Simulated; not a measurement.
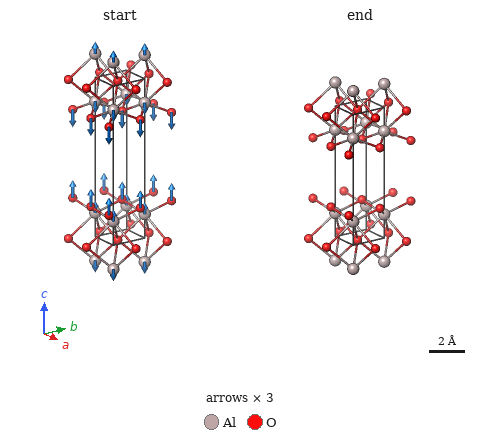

The structure of solid Al$_{2}$O$_{3}$ (set up in P-6m2) before (left) and after (right) a relaxation, at one scale. The blue arrows give the displacements (the part carried along by the change of the cell is left out), magnified 3 times.

The picture is a ball-and-stick view of the cell of the calculation, seen slightly off an axis.

The run lets cell and atoms move.

Method: Kohn-Sham DFT of a periodic cell, r2SCAN, built-in PAW.

Input
```yaml
crystal:
  lattice:
    - [2.8843249483, 0.0, 0.0]
    - [-1.4421624742, 2.497898678, 0.0]
    - [0.0, 0.0, 9.33675446]
  atoms:
    - { symbol: Al, position: [0.0, 0.0, 0.85000767] }
    - { symbol: Al, position: [0.0, 0.0, 0.14999233] }
    - { symbol: O, position: [0.3333333333, 0.6666666667, 0.77768308] }
    - { symbol: O, position: [0.6666666667, 0.3333333333, 0.0] }
    - { symbol: O, position: [0.3333333333, 0.6666666667, 0.22231692] }
hamiltonian:
  xc: r2scan
  pseudopotentials: { kind: paw }
kpoints:
  mp_grid: { grid: [11, 11, 3] }
scf:
  occupations: { method: fermi_dirac, width: 0.05 }
output:
  forces: true
  stress: true
  eigenvalues: true
relax:
  f_tol: 0.01
  max_steps: 40
  cell: { stress_tol: 0.05 }
```

Run as
```bash
dft run input.yaml --threads 2 --pin off --max-ram 5632MiB --backend cpu --events-out ev --progress --plain --runs-dir out
```

Describe what moved and what it gained.

Answer. The largest moves relative to the cell, 0.35 Å, are those of O atoms. Largest moves by element: O 0.35 Å, Al 0.24 Å. The drawn cell changes as follows: a = b 2.884 → 2.856 Å (−1.0 %), c 9.337 → 7.662 Å (−17.9 %); the volume changes by −19.6 %. Among the contacts that change: Al–O 2.176 → 2.154 Å, Al–O 1.797 → 1.779 Å. The space group stays P-6m2 (No. 187). The energy falls by 7.6 meV per atom in 14 accepted moves (17 points after the start). The largest force component goes from 0.39 to under 0.0001 eV/Å. Pressure: −4.52 GPa at the start and 0.00 GPa at the end. The line search rejected the trial step at point 11 of the run, counted from 0. At 2 points the geometry stayed and the basis and grid were re-selected for the new cell (energy shift of 1.2 meV per atom at most each time). The run took 86 s on 2 threads of Intel(R) Xeon(R) Platinum 8259CL CPU @ 2.50GHz (Skylake/Cascade Lake), with other jobs on the host, peak memory 0.62 GiB.
